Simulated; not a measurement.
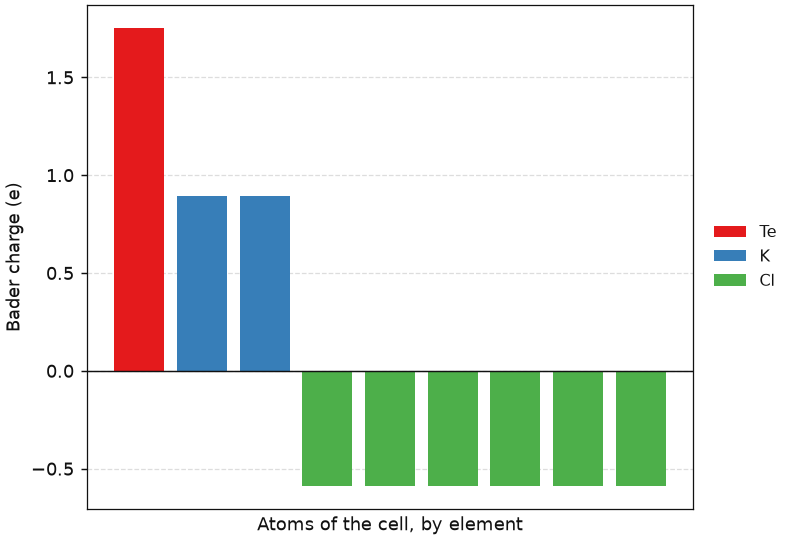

Bader charges of the atoms (positive: electrons lost).

System: K2TeCl6, space group I4/mmm, 9 atoms in the cell, a database entry, rescaled.

```cif
data_structure
_symmetry_space_group_name_H-M 'I4/mmm'
_symmetry_Int_Tables_number 139
_cell_length_a 7.1583
_cell_length_b 7.1583
_cell_length_c 10.1235
_cell_angle_alpha 90.000
_cell_angle_beta 90.000
_cell_angle_gamma 90.000
_cell_volume 518.75
loop_
_atom_site_label
_atom_site_type_symbol
_atom_site_symmetry_multiplicity
_atom_site_Wyckoff_symbol
_atom_site_fract_x
_atom_site_fract_y
_atom_site_fract_z
_atom_site_occupancy
Te1 Te 2 a 0.00000 0.00000 0.00000 1
K1 K 4 d 0.00000 0.50000 0.75000 1
Cl1 Cl 4 e 0.50000 0.50000 0.75000 1
Cl2 Cl 8 h 0.25100 0.25100 0.00000 1
```

Computed with an electronic-structure code: DFT with PBE, PAW plane waves, no spin polarisation, 5×5×5 k mesh.

> What are the charges by element?

The Bader charges are Te +1.75 e, K +0.89 e and Cl −0.59 e. Summed over the cell, K gives up most (1.8 e) and Cl takes most (3.5 e).

Timing: the run behind this (9 atoms in its input) took 61 s on one thread (processor not recorded). The command was `dft run input.yaml --threads 1 --pin off --max-ram 2560MiB --backend cpu --events-out ev --progress --plain --runs-dir out`. The program was a development build.
